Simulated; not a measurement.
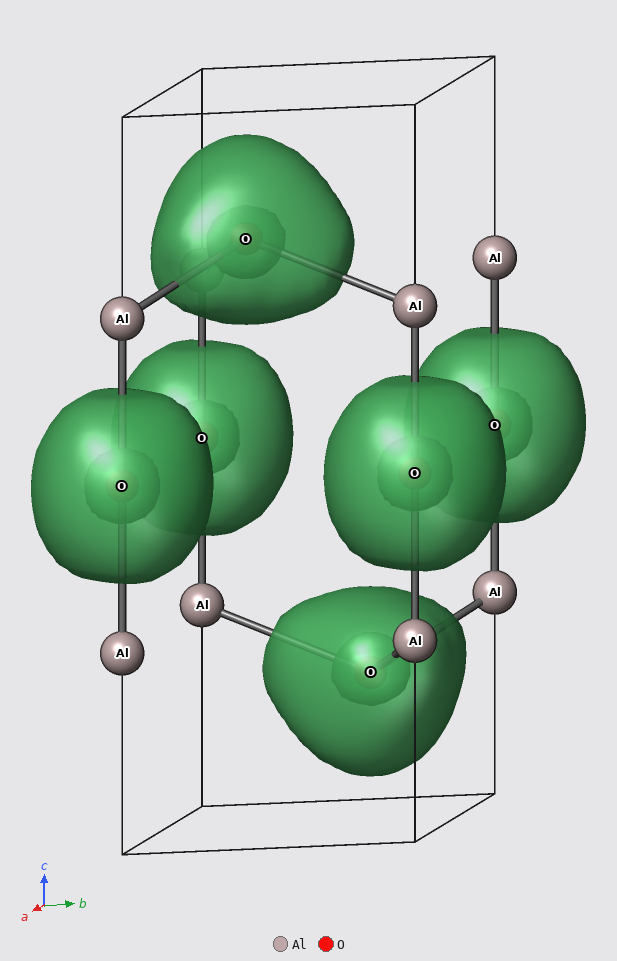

*Al₂O₃. Isosurface of the electron localisation function at 0.7 (green), seen slightly off an axis. Core shells and regions of very low density are left out. Sticks mark near contacts.*

Space group P-3m1; a cell that goes back to a database of computed crystals (as listed there, or changed since), not necessarily the ambient phase.

Level of theory: Kohn-Sham DFT of a periodic cell, PBEsol with D3(BJ)-ATM, built-in PAW.

Core electrons are frozen (PAW), and the valence fields are smoothed inside the atomic spheres.

Input file:

```
crystal:
  lattice:
    - [3.017482544, 0.0, 0.0]
    - [-1.508741272, 2.6132165386, 0.0]
    - [0.0, 0.0, 7.5746360022]
  atoms:
    - { symbol: Al, position: [0.0, 0.0, 0.722049] }
    - { symbol: Al, position: [0.0, 0.0, 0.277951] }
    - { symbol: O, position: [0.0, 0.0, 0.5] }
    - { symbol: O, position: [0.6666666667, 0.3333333333, 0.800546] }
    - { symbol: O, position: [0.3333333333, 0.6666666667, 0.199454] }
hamiltonian:
  xc: pbesol
  pseudopotentials: { kind: paw }
  dispersion: d3bjatm
kpoints:
  mp_grid: { grid: [10, 10, 4] }
scf:
  occupations: { method: fermi_dirac, width: 0.05 }
output:
  forces: true
  stress: true
  eigenvalues: true
  write_density: true
  write_potential: true
  elf: true
  volumetric_format: npy
relax:
  f_tol: 0.01
  max_steps: 40
  cell: { stress_tol: 0.05 }
```

Run with:

```sh
dft run input.yaml --threads 2 --pin off --max-ram 5632MiB --backend cpu --events-out ev --progress --plain --runs-dir out
```

Below, planes, directions and counts refer to the conventional cell (a = 2.98 Å, b = 2.98 Å, c = 7.35 Å, α = 90.00°, β = 90.00°, γ = 120.00°).

The fields are those of the relaxed geometry.

What do the ELF domains correspond to?

The surface consists of three regions on O in which the atom's valence shell and bonds are merged, counted in one cell of 5 atoms. Regions shared between cells count once. Profiles from the grid: Al–O (1.67 Å): the ELF peaks at about 0.85 in the valence shell of O, 0.7 Å from its nucleus, and is about 0.80 at the midpoint. Al–O (1.82 Å): the ELF peaks at about 0.85 in the valence shell of O, 0.7 Å from its nucleus, and is about 0.85 at the midpoint.

Metal or insulator at this level of theory?

It is gapped, with a Kohn–Sham gap of 2.4 eV on the k-point mesh (the band edges may lie off the mesh, which would make the gap smaller).

Time and hardware: the run behind this (5 atoms in its input) took 17 s (wall time) on 2 threads of Arm Neoverse V2, with a peak memory of 0.36 GiB. The host was shared, so the time is rough. The program was a development build.
